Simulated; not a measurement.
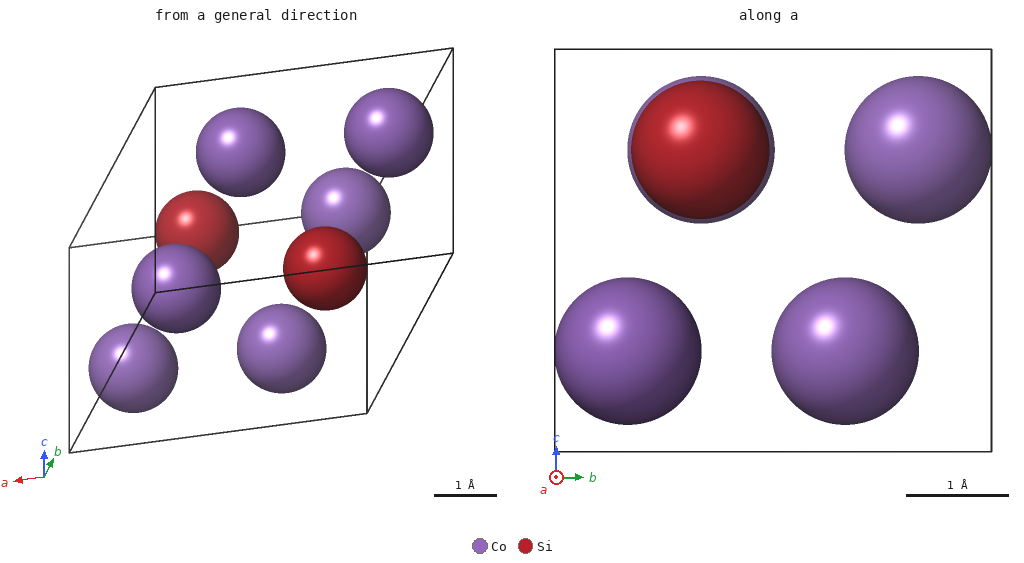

We look at a spheres-only model of the crystal from a general direction and along the a axis. Atoms at the boundary of the conventional unit cell (the box) are drawn once for each face, edge or corner they touch.

Edges and angles: a = 4.976 Å, b = 4.976 Å, c = 3.973 Å, α = 90.00°, β = 90.00°, γ = 120.00°.

> Formula?

Co$_{3}$Si. The cell holds 6 Co, 2 Si, counting shared atoms by their share.

> Space group?

P6_3/mmc (No. 194), with Co on 6h and Si on 2c.

The structure was taken from a structure listed in the Materials Project. Earlier steps of the study, as a rule a relaxation of our own, may have changed the cell and positions, so they can lie some per cent off the listed ones. It was set up as input for a calculation with the program.
